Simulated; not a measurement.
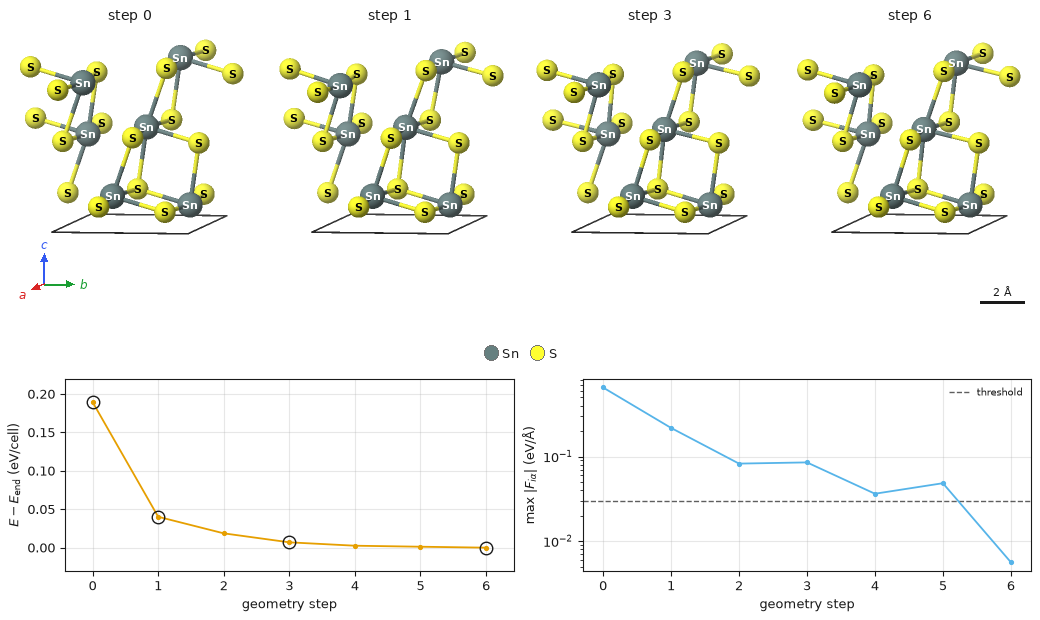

Frames of a constrained relaxation of a slab of composition SnS (cut from the Cmcm phase), marked on the history of the run. A ball-and-stick model of the cell of the calculation, outlined in the plane, without the vacuum, seen slightly off an axis.

Case: clean slab, lower half held. The slab is the (1 1 1) face of SnS. 6 atoms are held fixed.

Computed with an electronic-structure code, DFT PBE, scalar-relativistic, plane waves, PAW.

Input file:
```yaml
crystal:
  lattice:
    - [5.8246034423, 0.0, 0.0]
    - [-1.4558275059, 6.086573911, 0.0]
    - [0.0, 0.0, 23.343660938]
  atoms:
    - { symbol: Sn, position: [0.6004325584, 0.9011531304, 0.3641245485] }
    - { symbol: S, position: [0.0894056913, 0.8570358651, 0.3669588394] }
    - { symbol: S, position: [0.4967618705, 0.4863782733, 0.3907715441] }
    - { symbol: Sn, position: [0.9857350033, 0.442261008, 0.3936058349] }
    - { symbol: Sn, position: [0.129155079, 0.0156245099, 0.4852593568] }
    - { symbol: S, position: [0.6181282118, 0.9715072446, 0.4880936476] }
    - { symbol: S, position: [0.0254843911, 0.6008496527, 0.5119063524] }
    - { symbol: Sn, position: [0.5144575239, 0.5567323874, 0.5147406432] }
    - { symbol: Sn, position: [0.6578775996, 0.1300958893, 0.6063941651] }
    - { symbol: S, position: [0.1468507324, 0.085978624, 0.6092284559] }
    - { symbol: S, position: [0.5542069116, 0.7153210322, 0.6330411606] }
    - { symbol: Sn, position: [0.0431800445, 0.6712037669, 0.6358754515] }
basis:
  ecutwfc: 420
kpoints:
  mp_grid: { grid: [5, 5, 1] }
hamiltonian:
  xc: pbe
scf:
  occupations: { method: gaussian, width: 0.05 }
output:
  forces: true
  eigenvalues: true
  write_density: true
  write_potential: true
  elf: true
  volumetric_format: npy
relax:
  adjacent_minimum: "off"
  f_tol: 0.03
  max_steps: 70
  constraints: [{ sites: [0, 1, 2, 3, 4, 5] }]
efield:
  axis: 3
  dipole_correction: true
  ramp_width: 0.04
```

Command:
```bash
dft run input.yaml --threads 2 --pin off --max-ram 5120MiB --backend cpu --events-out ev --progress --plain --runs-dir out
```

Question: Describe the path.

Answer: The largest move is that of Sn12, 0.33 Å at 43° to the normal (−c side). By element the largest moves are Sn 0.33 Å, S 0.22 Å. The cell stays as it was. Among the contacts that change: S11–Sn12 2.925 → 2.692 Å, S11–Sn12 (another image) 2.925 → 3.157 Å, S6–Sn9 2.925 → 2.747 Å, Sn5–S10 2.925 → 2.767 Å. Bond angles that change, for instance: S7–Sn12–S11 89.5° → 94.6°, Sn9–S10–Sn12 95.4° → 90.8°, S10–Sn12–S11 84.6° → 88.3°. The energy falls by 0.190 eV per cell of the calculation in 6 geometry steps. Largest force component left free by the constraints: 0.66 eV/Å at the start, 0.0056 eV/Å at the end. The run took 6.3 min on 2 threads of Arm Neoverse V1, on a shared host, peak memory 1.4 GiB. From step 0 to 1: Sn atoms move most (0.19 Å), energy −0.149 eV per cell of the calculation. From step 1 to 3: Sn12 moves most (0.23 Å), energy −33.3 meV per cell of the calculation. From step 3 to 6: Sn12 moves most (0.06 Å), energy −7.0 meV per cell of the calculation.

```csv
step,"E − E(0), meV/atom","largest force component, eV/Å"
0,0.00,0.6553
1,-12.44,0.2181
2,-14.24,0.0825
3,-15.21,0.0852
4,-15.58,0.0363
5,-15.69,0.0484
6,-15.79,0.0056
```
